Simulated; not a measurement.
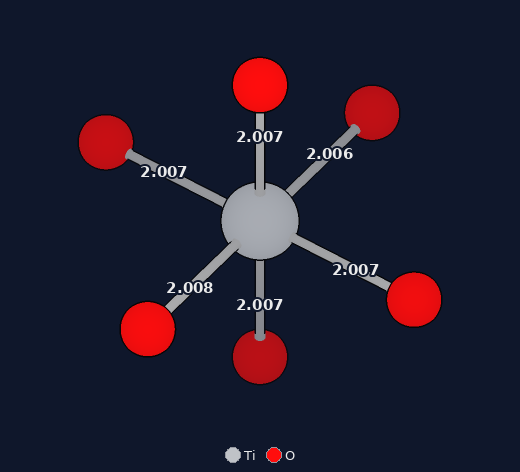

The surroundings of site Ti1 (at 0.500, 0.500, 0.489) in BaTiO3, with bond lengths in Å.

Origin of the cell: coordinates from a relaxation with DFT, PAW plane waves, r2scan+U.

```
Ti O Ba
1.0
     4.01396    0.00000    0.00000
     0.00000    4.01396    0.00000
     0.00000    0.00000    4.01458
Ti O Ba
1 3 1
Cartesian
  2.0070 2.0070 1.9645
  2.0070 0.0000 1.9637
  0.0000 2.0070 1.9637
  2.0070 2.0070 3.9708
  0.0000 0.0000 3.9714
```

Bond valence s = exp((R0 − d)/b), R0 fitted to published crystal structures with b = 0.37 Å; R0 in Å: Ti4+–O 1.801.

Q: Calculate the bond-valence sum of Ti1 from the bonds drawn.

A: 1 × 0.575 + 4 × 0.573 + 1 × 0.572 = 3.44 v.u., against a formal valence of 4: underbonded (bonds long for this ion) by 0.56.

Further R0 (Å): Ba2+–O 2.279.

Q: And over the whole structure?

A:
| site | x, y, z | formal valence | bond-valence sum | difference |
| --- | --- | --- | --- | --- |
| Ti1 | 0.500, 0.500, 0.489 | +4 | 3.45 | -0.55 |
| O1 | 0.500, 0.000, 0.489 | −2 | 2.04 | 0.04 |
| O2 | 0.500, 0.500, 0.989 | −2 | 2.04 | 0.04 |
| Ba1 | 0.000, 0.000, 0.989 | +2 | 2.66 | 0.66 |

These sums include all anions within 5 Å. The global instability index (root mean square of the differences over all atoms) is 0.39 v.u.: above 0.2, which by the usual rule of thumb marks a strained structure, or a parameter that doesn't suit the bond.

The run behind this (10 atoms in its input) needed 7.5 min of wall time on 2 threads (processor not recorded). The command was `dft run input.yaml --threads 2 --pin off --max-ram 2560MiB --backend cpu --events-out ev --progress --plain --runs-dir out`. The program was a development build.
